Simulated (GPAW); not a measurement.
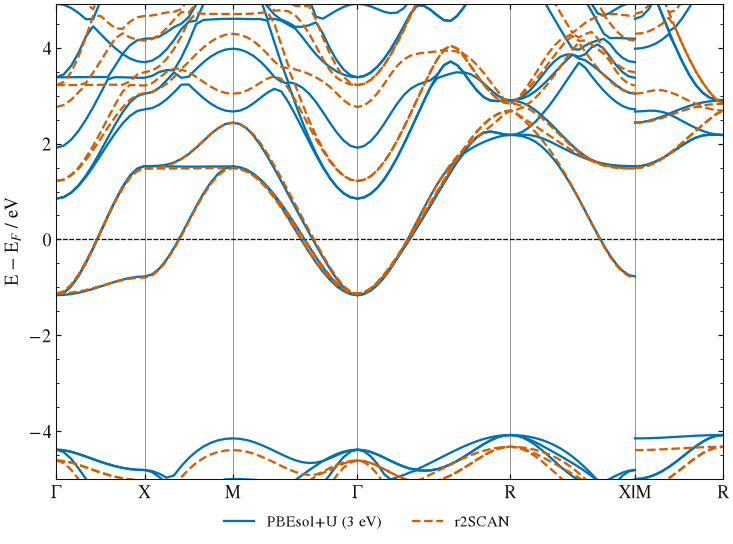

Band structures of cubic perovskite-type BaTaO$_{3}$, space group Pm-3m, 5 atoms in the cell (cubic a = 4.131 Å), by two methods on the same cell. Each is counted from its own Fermi level.

How do the methods compare?

Answer. Both give a metal. Levels within 1 eV of the Fermi level in either run differ by 0.07 eV on average and by 0.37 eV at most (between Γ and X). Filled levels 1 to 5 eV under it lie 0.21 eV deeper on average in r2SCAN than in PBEsol+U (3 eV).

Settings. PBEsol+U (3 eV): Ta d U = 3 eV, PAW data sets generated in the run's folder for this functional, no spin polarisation, no spin-orbit coupling, 7×7×7 k mesh, 800 eV cutoff, Fermi-Dirac smearing of 0.05 eV (GPAW). r2SCAN: GPAW PAW data sets (gpaw-data 1.2.1), no spin polarisation, no spin-orbit coupling, 5×5×5 k mesh, 800 eV cutoff, Fermi-Dirac smearing of 0.05 eV (GPAW 26.7.0).

Bands are joined in order of energy. The cell is at −5 GPa in PBEsol+U (3 eV) and −4 GPa in r2SCAN. An odd number of electrons without spin polarisation forces a metal. Spin-orbit coupling is left out, which matters for Ta. The cell comes from a database of computed structures, and whether it is the stable form of this composition wasn't checked. PBEsol+U (3 eV): u without spin polarisation on a metal has little footing. r2SCAN: the PAW data sets were made with another functional. r2SCAN: the k mesh is thin for a metal, so its Fermi level is uncertain.

Wall time of the runs with 5 atoms in the input: PBEsol+U band structure, 4.7 min on one thread of Intel Xeon Platinum 8488C (Sapphire Rapids); r2SCAN band structure, 10 min on one thread of Arm Neoverse V1. Each time covers all that its run computed. The hosts were shared with other jobs.
